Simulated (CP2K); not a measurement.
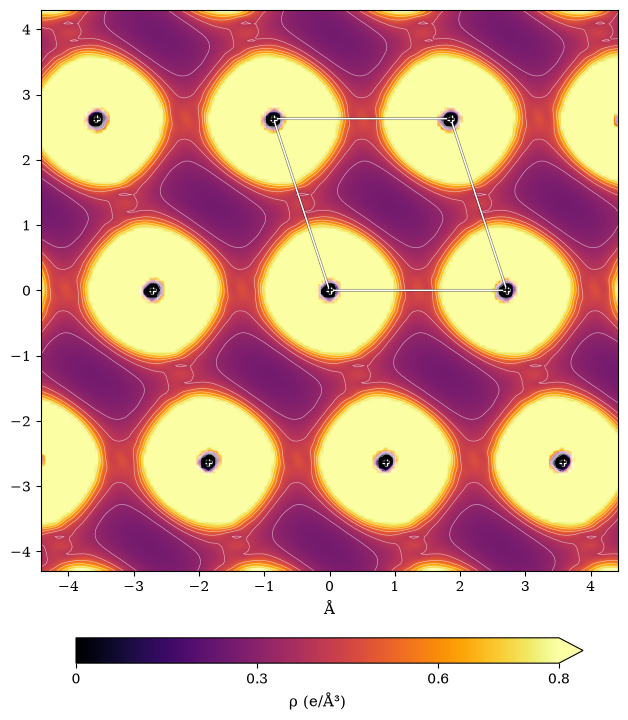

The valence charge density (pseudo) on a plane through atoms (crosses mark nuclei in the plane).

All numbers below come from CP2K, Kohn-Sham DFT of a periodic cell, PBE, GTH-PBE with UZH-TZVP basis.

Candidates:
A. CdHgTe₂ (slab), a = 4.65 Å, b = 4.65 Å, c = 27.32 Å, α = 90.00°, β = 90.00°, γ = 120.00°. Not relaxed (largest force component 0.8 eV/Å).
B. ScCuO₂, a = 3.22 Å, b = 3.22 Å, c = 5.99 Å, α = 74.43°, β = 74.43°, γ = 60.00°. Space group P1; changed on purpose from its base cell (atoms moved at random by about 0.05 A); not relaxed (largest force 1.7 eV/Å); computed pressure about 4 GPa in this cell.
C. W, a = 2.69 Å, b = 2.72 Å, c = 2.77 Å, α = 108.09°, β = 109.14°, γ = 109.53°. Space group P-1; changed on purpose from its base cell (cell strained at random at fixed volume); computed pressure about 4 GPa in this cell.

**Which candidate gave the map?**

Candidate C: W on the (100) plane of the conventional cell, which holds W. W–W (2.72 Å): ρ at the midpoint is about 0.47 e/Å³. W–W (2.77 Å): the density is about 0.44 e/Å³ at the midpoint.

Time and hardware: 3 timed runs behind this took 90 s to 8.1 min of wall time each, on 1 to 2 threads of Arm Neoverse V1 or Arm Neoverse V2. Launch command of the longest: `OMP_NUM_THREADS=1 cp2k.psmp -i sccuo2_scf.inp -o sccuo2_scf.out`. The hosts were shared with other jobs.
